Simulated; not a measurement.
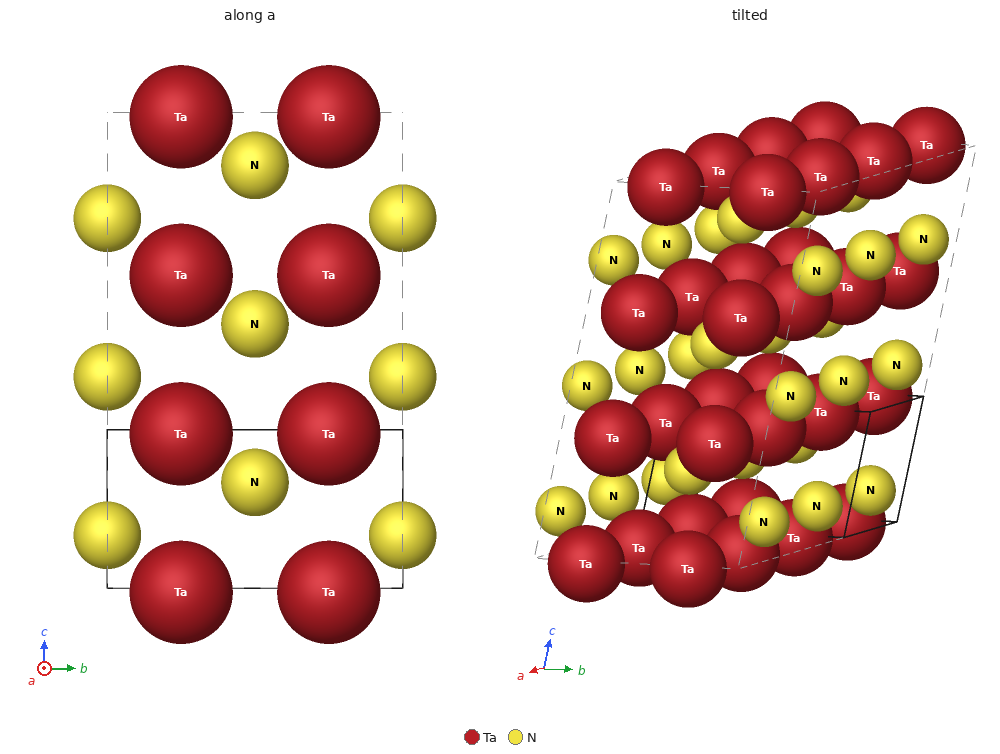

Drawn in the spheres-only manner and seen along the a axis and slightly off an axis. The structure is repeated 3×1×3 times; solid lines mark one conventional unit cell. Some neighbours outside the box are added.

TaN, space group Pm (No. 6), a = 3.05 Å, b = 4.92 Å, c = 3.05 Å, α = 90.00°, β = 120.00°, γ = 90.00°.

The calculation used DFT PBEsol, scalar-relativistic, plane waves, PAW, with plane-wave cutoff 420 eV, k-points about 0.13 Å⁻¹ apart, Gaussian smearing of 0.15 eV, no spin polarisation.

Does it come out as a metal, or with a gap?

No gap: in this calculation bands cross the Fermi level.

Under what pressure is the structure?

The computed pressure is 50.2 GPa (compressed: it would expand). The stress isn't hydrostatic: its largest component is 107.7 GPa in size.

The structure was taken from a structure as deposited in the Crystallography Open Database. The cell was then strained or its atoms displaced on purpose. It went into a calculation with the program.

At this level of theory the cell isn't at rest (compressed, at 50 GPa and force components up to 1.2 eV/Å), so its distances can differ from those at equilibrium, the more so the softer the solid.

Timing: the PBEsol single point behind this (4 atoms in its input) took 45 s of wall time on one thread (processor not recorded). Launch command: `dft run input.yaml --threads 1 --pin off --max-ram 1228MiB --backend cpu --events-out ev --progress --plain --runs-dir out`. The program was a development build.
